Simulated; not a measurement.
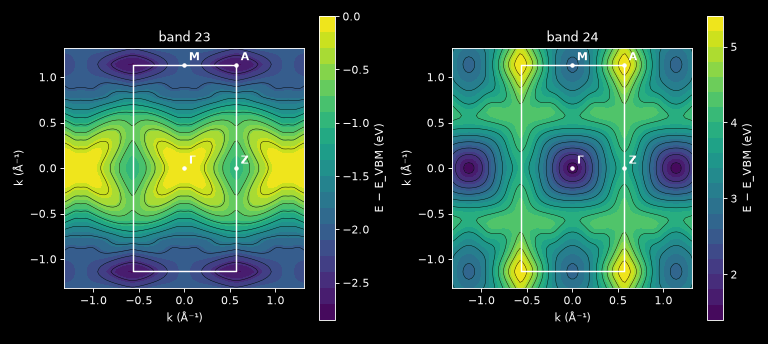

Two bands of Zn₂SeS (P-4m2) over the plane through Γ, Z and M: the highest mostly filled and the lowest mostly empty one.

All numbers here come from an electronic-structure code, DFT PBEsol, scalar-relativistic, plane waves, PAW; levels and slopes on a dense k mesh at the converged density. No spin polarisation. The levels come from a k mesh of 26×26×18 points. Cell and positions as given, without relaxation. The cell comes from a database of computed structures, not from a measurement.

Question: Give both levels and their distance at the named points.

Answer:
| point | lower band (eV) | upper band (eV) | distance (eV) |
| --- | --- | --- | --- |
| Γ | 0.00 | 1.49 | 1.49 |
| Z | −0.98 | 3.85 | 4.83 |
| M | −2.08 | 2.74 | 4.82 |
| A | −2.73 | 5.37 | 8.10 |

Question: Where are the band edges of the whole zone?

Answer: The valence band has one maximum at Γ, two bands meeting there, with masses of 0.11 and 3.70 mₑ along x, 0.11 and 3.70 mₑ along y and 0.66 mₑ along z; the conduction band has one minimum at Γ, mass 0.12 mₑ in all directions. The gap is direct, 1.49 eV at this level of theory (semilocal functionals give gaps that are too small, and can reorder valleys that lie close).

Spin-orbit coupling, left out here, can change the gap, its kind, the place of the band edges and the masses, since the compound holds Se.

Run time: the run behind this (4 atoms in its input) took 4.3 min of wall time on one thread of Arm Neoverse V1, with a peak memory of 1.3 GiB. The command was `dft run input.yaml --threads 1 --pin off --max-ram 3072MiB --backend cpu --events-out ev --progress --plain --runs-dir out`. The host was shared, so the time is rough. The program was a development build.
